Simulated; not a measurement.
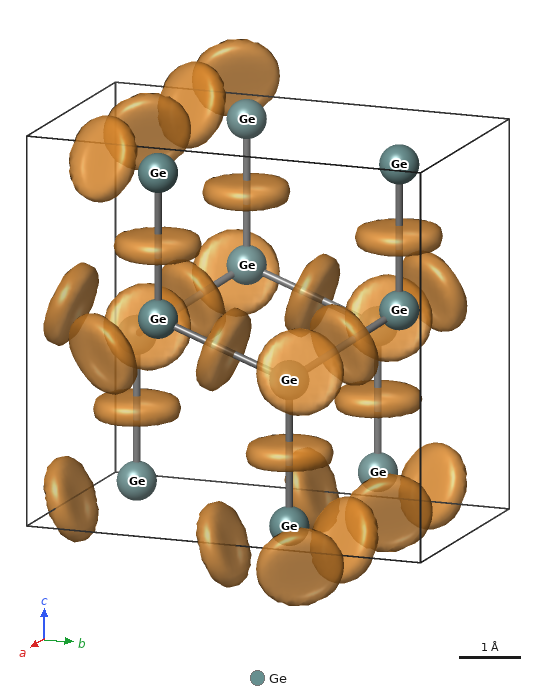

*Ge. Isosurface of the ELF at 0.65 (orange), seen slightly off an axis. Core shells and regions of very low density are left out. Sticks mark near contacts.*

Space group Cmcm; a structure from a database of computed crystals, not necessarily the ambient phase; changed on purpose from its base cell (strain +0.0050 x Voigt [0, 1, 0, 0, 0, 0], atoms carried along).

Method: DFT r2SCAN, scalar-relativistic, plane waves, PAW.

In a PAW calculation such maps are meaningful between the atoms, not at the nuclei.

Input

```
crystal:
  lattice:
    - [3.9956487021, 0.0, 0.0]
    - [-1.9978243511, 3.477634947, 0.0]
    - [0.0, 0.0, 6.602710985]
  atoms:
    - { symbol: Ge, position: [0.6666666667, 0.3333333333, 0.0629814343] }
    - { symbol: Ge, position: [0.3333333333, 0.6666666667, 0.5629814343] }
    - { symbol: Ge, position: [0.6666666667, 0.3333333333, 0.4370185657] }
    - { symbol: Ge, position: [0.3333333333, 0.6666666667, 0.9370185657] }
basis:
  ecutwfc: 500
kpoints:
  mp_grid: { grid: [12, 12, 6] }
hamiltonian:
  xc: r2scan
scf:
  occupations: { method: gaussian, width: 0.03 }
output:
  forces: true
  stress: true
  eigenvalues: true
  write_density: true
  write_potential: true
  elf: true
  volumetric_format: npy
```

Launched as:

```sh
dft run input.yaml --threads 1 --pin off --max-ram 2560MiB --backend cpu --events-out ev --progress --plain --runs-dir out
```

Below, planes, directions and counts refer to the conventional cell (a = 4.00 Å, b = 6.96 Å, c = 6.60 Å, α = 90.00°, β = 90.00°, γ = 90.00°).

What do the ELF domains correspond to?

Answer. The surface consists of 16 regions between bonded Ge–Ge atoms (shared pairs), counted in one cell of 8 atoms. Regions shared between cells count once.

Values along some short contacts:
Ge–Ge (2.45 Å): the ELF peaks at about 0.80 between the atoms; localised, covalent bonding.

The r2SCAN single point behind this (4 atoms in its input) needed 83 s of wall time on one thread of Arm Neoverse V1, with a peak memory of 0.84 GiB. The host was shared, and the program was a development build.
